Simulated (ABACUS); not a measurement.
**ScTe: 7 runs along one coordinate**

System: ScTe (4 atoms in the cell).
Method: Kohn-Sham DFT of a periodic cell, PBE, PseudoDojo NC SR 0.4.1 PBE standard, no spin polarisation (ABACUS 3.10.1).

The 7 runs differ only in the geometry, by an even scaling of the cell at fixed fractional positions. The structure derives from an entry of the Crystallography Open Database.

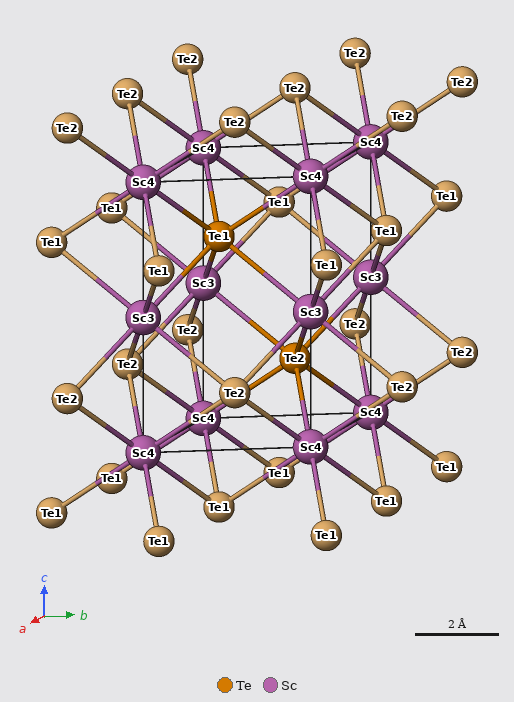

Figure 1. The structure of run 4 (ball-and-stick view of the cell of the calculation, seen slightly off an axis; neighbours outside the cell are drawn fainter; atoms are numbered from 1 in the order of the input).

## Input file of run 4
```
INPUT_PARAMETERS
suffix              ScTe
calculation         scf
basis_type          lcao
pseudo_dir          ./
orbital_dir         ./
symmetry            1
dft_functional      pbe
ecutwfc             100
pseudo_rcut         10
nspin               1
nbands              33
ks_solver           genelpa
smearing_method     fd
smearing_sigma      0.00367493
scf_thr             1e-07
scf_nmax            100
mixing_type         broyden
mixing_beta         0.7
cal_force           1
cal_stress          1
out_mul             1
```

## File STRU of run 4
```
ATOMIC_SPECIES
Te 127.6000 Te.upf
Sc 44.9559 Sc.upf

NUMERICAL_ORBITAL
Te_confined-atom_8au_2s2p2d.orb
Sc_confined-atom_8au_3s2p2d1f.orb

LATTICE_CONSTANT
1.8897261246

LATTICE_VECTORS
4.1220000000 0.0000000000 0.0000000000
-2.0610000000 3.5697567144 0.0000000000
0.0000000000 0.0000000000 6.7350000000

ATOMIC_POSITIONS
Direct

Te
0.0
2
0.6666666667 0.3333333333 0.7500000000 1 1 1
0.3333333333 0.6666666667 0.2500000000 1 1 1

Sc
0.0
2
0.0000000000 0.0000000000 0.5000000000 1 1 1
0.0000000000 0.0000000000 0.0000000000 1 1 1
```

## File KPT of run 4
```
K_POINTS
0
Gamma
8 8 4 0 0 0
```

Command:
```bash
OMP_NUM_THREADS=1 mpirun -np 4 abacus > log
```

Run 3 differs from it as follows:
```diff
-4.1220000000 0.0000000000 0.0000000000
--2.0610000000 3.5697567144 0.0000000000
-0.0000000000 0.0000000000 6.7350000000
+4.0943347369 0.0000000000 0.0000000000
+-2.0471673684 3.5457978938 0.0000000000
+0.0000000000 0.0000000000 6.6897972957
```

## Results, with one run withheld

```tsv
run	volume per atom (Å³)	free energy per atom, from the lowest run given (meV)	pressure (GPa)
1	23.289	77.04	9.50
2	23.785	50.90	7.44
3	24.280	?	?
4	24.776	16.17	3.91
5	25.271	6.48	2.39
6	25.767	1.23	1.02
7	26.262	0.00	−0.21
```

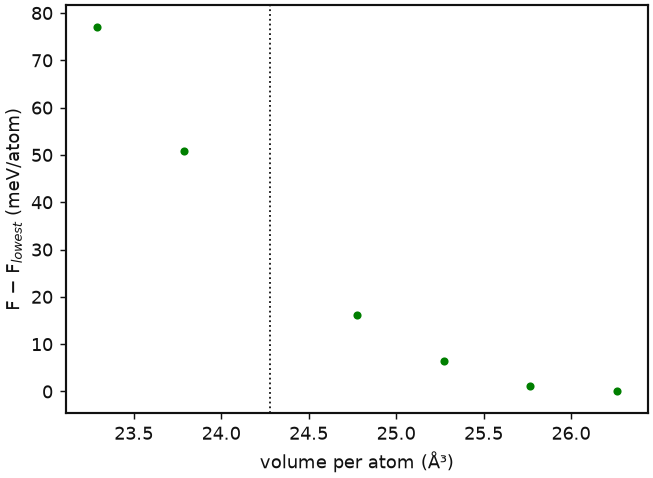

Figure 2. Free energy per atom of the runs given; the dotted line marks run 3.

Fit the runs given and predict run 3.

A cubic polynomial in V^(−2/3) (the Birch–Murnaghan form), fitted to the 6 runs given, misses them by at most 0.01 meV per atom. With x = V^(−2/3) − 0.11752 Å⁻², it reads F = 15.083 + 7438.6 x + 9.1772e+05 x² + 9.7975e+05 x³ (meV per atom). At run 3 it gives 30.83 meV per atom, and the run itself gives 30.79. The slope of the fit gives a pressure −dF/dV of 5.58 GPa there, and the run prints 5.58 GPa. The fit has its minimum at 26.173 Å³ per atom, where V d²F/dV² gives 63.4 GPa. Cell shape and fractional positions are held, so this is the stiffness under even scaling; the relaxed bulk modulus wasn't computed.

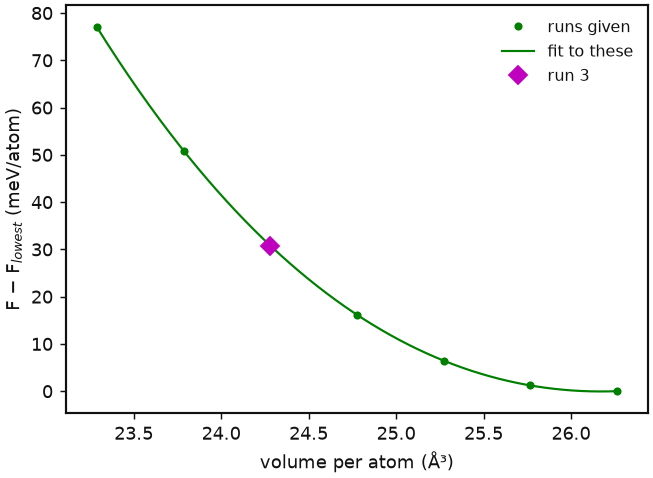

Figure 3. The fit and the withheld run.

## Some lines of the output (run 3)
```
[...]
 E_Fermi        0.9259191711         12.5977766147
 E_Fermi        0.9325426055         12.6878930623
 E_Fermi        0.9302384381         12.6565432564
 E_Fermi        0.9335746892         12.7019352816
 E_Fermi        0.9326971929         12.6899963319
 E_Fermi        0.9327389064         12.6905638735
 E_Fermi        0.9327433174         12.6906238878
 E_Fermi        0.9327417742         12.6906028915
 E_KS(sigma->0) -613.3312040235      -8344.7991359206
 E_Fermi        0.9327416396         12.6906010607
 final etot is -8344.8081085 eV
 EFERMI = 12.690601061 eV
 TOTAL-PRESSURE: 55.846651 KBAR
 !FINAL_ETOT_IS -8344.8081085342164442 eV
```

Notes: Points of doubt noted for this run: home made orbitals.

Wall-clock times with 4 atoms in the input: PBE equation of state (6 runs), 10 to 13 s each; PBE single point, 11 s. They ran on 4 MPI ranks of AMD EPYC 7B13 (Zen 3). This isn't a like-for-like benchmark. The hosts were shared with other jobs, which can slow a run.
